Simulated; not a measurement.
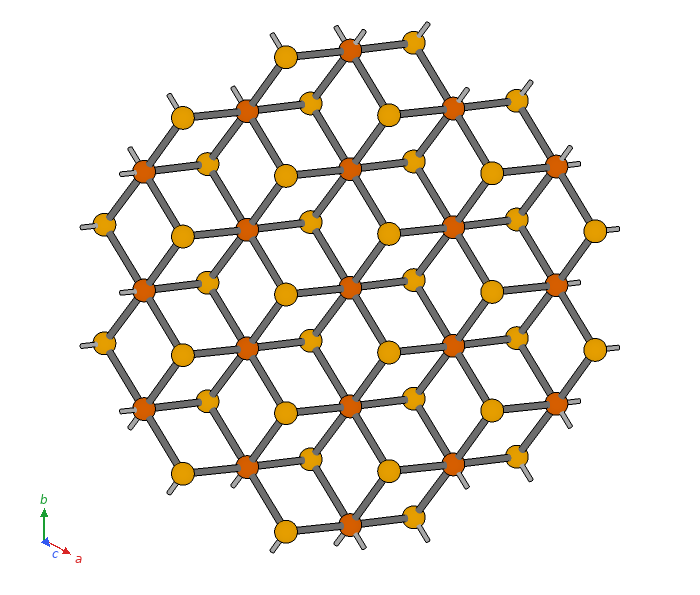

A cut-out of a periodic net derived from a crystal structure. Nodes are coloured by topological kind. One layer is drawn. Edges to nodes outside the piece are drawn as stubs.

Question: What net is this?

Answer: A binodal (3,6)-connected, two-periodic (layers) net. It is the kgd net, known from the layers of CdI2 (1T type).

Question: Give point symbol and coordination sequence of each kind of node.

Answer: 3-connected node: 4^3, sequence 3, 12, 9, 24; 6-connected node: 4^6.6^6.8^3, sequence 6, 6, 18, 12.

Origin of the net. System ZrSeS (space group P3m1, No. 156); source of the atomic positions: coordinates from a relaxation with DFT PBE+D3(BJ), scalar-relativistic, plane waves, PAW. Bonds are taken as S–Zr below 2.9 Å and Se–Zr below 3 Å; no other contact counts. The graph is simplified in the usual way: terminal and isolated atoms are pruned, two-connected atoms become edges. Se and S are 3-connected nodes; Zr is a 6-connected node, in the ratio 2:1.

Run time: a run of the PBE+D3(BJ) cell relaxation behind this (3 atoms in its input) needed 1.8 min on one thread of Intel Xeon Platinum 8488C (Sapphire Rapids), with a peak memory of 0.58 GiB. The host was shared, and the program was a development build.
